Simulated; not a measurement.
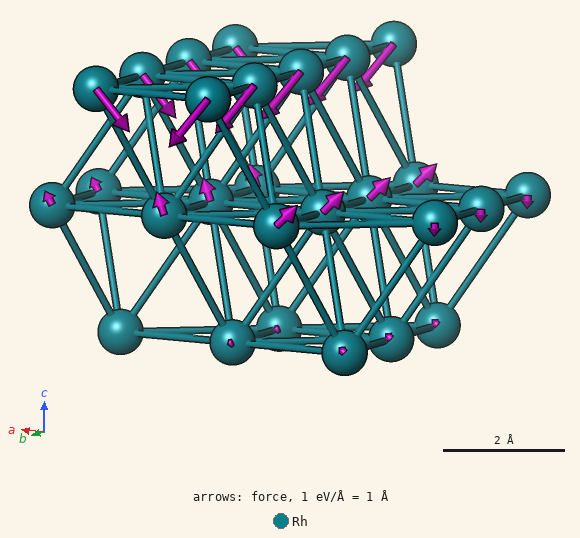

Starting geometry of a slab of composition Rh (cut from the Fm-3m phase) with the computed forces as purple arrows. The picture is a ball-and-stick view of the atoms within 5.8 Å of the atom that moves most (axes of the 1 × 3 repeat of the cell, outlined in the plane, without the vacuum (origin shifted)), seen from a free direction.

Case: stripe over 2 of 6 cells, two steps. 12 atoms are held fixed.

All numbers below come from DFT PBE, scalar-relativistic, plane waves, PAW.

Input
```yaml
crystal:
  lattice:
    - [16.2492207394, 0.0, 0.0]
    - [-1.3541017283, 2.345372992, 0.0]
    - [0.0, 0.0, 20.844955451]
  atoms:
    - { symbol: Rh, position: [0.0, 0.0, 0.0719598564] }
    - { symbol: Rh, position: [0.0555555556, 0.6666666667, 0.1780401436] }
    - { symbol: Rh, position: [0.1111111111, 0.3333333333, 0.2841204309] }
    - { symbol: Rh, position: [0.1666666667, 1.0, 0.0719598564] }
    - { symbol: Rh, position: [0.2222222222, 0.6666666667, 0.1780401436] }
    - { symbol: Rh, position: [0.2777777778, 0.3333333333, 0.2841204309] }
    - { symbol: Rh, position: [0.3333333333, 1.0, 0.0719598564] }
    - { symbol: Rh, position: [0.3888888889, 0.6666666667, 0.1780401436] }
    - { symbol: Rh, position: [0.4444444444, 0.3333333333, 0.2841204309] }
    - { symbol: Rh, position: [0.5, 1.0, 0.0719598564] }
    - { symbol: Rh, position: [0.5555555556, 0.6666666667, 0.1780401436] }
    - { symbol: Rh, position: [0.6111111111, 0.3333333333, 0.2841204309] }
    - { symbol: Rh, position: [0.6666666667, 1.0, 0.0719598564] }
    - { symbol: Rh, position: [0.7222222222, 0.6666666667, 0.1780401436] }
    - { symbol: Rh, position: [0.7777777778, 0.3333333333, 0.2841204309] }
    - { symbol: Rh, position: [0.8333333333, 1.0, 0.0719598564] }
    - { symbol: Rh, position: [0.8888888889, 0.6666666667, 0.1780401436] }
    - { symbol: Rh, position: [0.9444444444, 0.3333333333, 0.2841204309] }
    - { symbol: Rh, position: [0.0, 0.0, 0.3902007182] }
    - { symbol: Rh, position: [0.1666666667, 0.0, 0.3902007182] }
    - { symbol: Rh, position: [0.3333333333, 0.0, 0.3902007182] }
    - { symbol: Rh, position: [0.5, 0.0, 0.3902007182] }
    - { symbol: Rh, position: [0.6666666667, 0.0, 0.3902007182] }
    - { symbol: Rh, position: [0.8333333333, 0.0, 0.3902007182] }
    - { symbol: Rh, position: [0.0555555556, 0.6666666667, 0.4962810055] }
    - { symbol: Rh, position: [0.2222222222, 0.6666666667, 0.4962810055] }
basis:
  ecutwfc: 420
kpoints:
  mp_grid: { grid: [2, 12, 1] }
hamiltonian:
  xc: pbe
scf:
  occupations: { method: gaussian, width: 0.1 }
output:
  forces: true
  eigenvalues: true
  populations: true
  write_density: true
  write_potential: true
  elf: true
  volumetric_format: npy
relax:
  adjacent_minimum: "off"
  f_tol: 0.02
  max_steps: 45
  constraints: [{ sites: [0, 1, 3, 4, 6, 7, 9, 10, 12, 13, 15, 16] }]
efield:
  axis: 3
  dipole_correction: true
  ramp_width: 0.04
```

Launched with:
```bash
dft run input.yaml --threads 4 --pin off --max-ram 11264MiB --backend cpu --events-out ev --progress --plain --runs-dir out
```

> What follows when this structure is relaxed?

It isn't relaxed: the largest force vector, on Rh25, is 1.07 eV/Å. The final displacements follow the starting forces only in part (cosine between the two patterns 0.75). The largest move is that of Rh25, 0.17 Å at 28° to the normal (−c side). The cell stays as it was. Some distances before and after: Rh20–Rh25 2.708 → 2.601 Å, Rh25–Rh26 2.708 → 2.612 Å, Rh20–Rh26 2.708 → 2.630 Å, Rh19–Rh20 2.708 → 2.778 Å. Over 3 geometry steps the energy falls by 0.193 eV per cell of the calculation. Largest force component left free by the constraints: 0.83 eV/Å at the start, 0.016 eV/Å at the end.

A run of the PBE relaxation behind this (26 atoms in its input) needed 2.1 min on 4 threads of AMD EPYC 9R45 (Zen 5), with a peak memory of 4.6 GiB. The host was shared, and the program was a development build.
